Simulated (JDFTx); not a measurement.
Run report: I, geometry relaxation (part 3 of 3)

I (Fmmm, 1 atom in the cell); Kohn-Sham DFT of a periodic cell, r2SCAN, SG15-PBE-1.2, no spin polarisation (JDFTx 1.7.0 (patched build)); cutoff 1088.45 eV, 3×3×3 k-mesh, fermi-dirac of 0.05 eV. The structure derives from a Materials Project entry. The settings are looser than a standard set-up, so the numbers are not reference values.

Geometry of the input (Å; fractional positions):
```
0.0000  2.3656  3.9098
2.1922  0.0000  3.9098
2.1922  2.3656  0.0000
I  0.0000  0.0000  0.0000
```

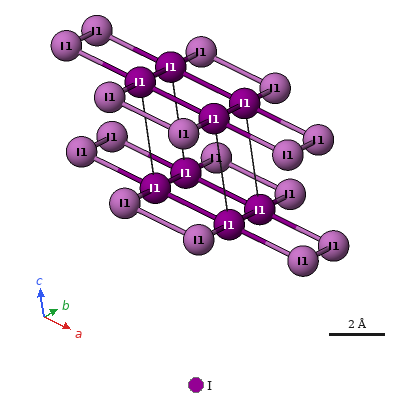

*The geometry at step 10 of the log (ball-and-stick view of the reduced cell, seen slightly off an axis; neighbours outside the cell are drawn fainter; atoms are numbered from 1 in the order of the input).*

### Trajectory as extended XYZ, continued
```
1
Lattice="0.0000 2.2378 3.9679 2.2159 0.0000 3.9679 2.2159 2.2378 0.0000" Properties=species:S:1:pos:R:3:forces:R:3 step=9 energy=-2693.66059
I     0.0000    0.0000    0.0000    0.0000   0.0000   0.0000
1
Lattice="0.0000 2.2358 3.9673 2.2181 0.0000 3.9673 2.2181 2.2358 0.0000" Properties=species:S:1:pos:R:3:forces:R:3 step=10 energy=-2693.66061
I     0.0000    0.0000    0.0000    0.0000   0.0000   0.0000
```

### Results in brief

- outcome: converged
- space group (tolerance 0.01 Å): Fmmm (69)
- electrons treated: 17
- free energy: −2693.6606 eV
- Fermi energy: 8.117 eV
- gap on the k-point mesh: none (metallic)
- pressure: −0.01 GPa
- final volume: 39.35 Å³
- largest force (length of the vector) at the end: under 0.001 eV/Å
- final cell: a = 4.554 Å, b = 4.545 Å, c = 3.149 Å, α = 69.90°, β = 69.60°, γ = 40.50°
- wall time: 7 min
- peak memory: 0.13 GiB

Settings noted for this run: functional set to r2SCAN. The settings depart from the standard set-up of this series, which can bear on the numbers. Points of doubt noted for this run: coarse mesh; metagga forces on grid. The cell holds an odd number of electrons but the run has no spin polarisation.
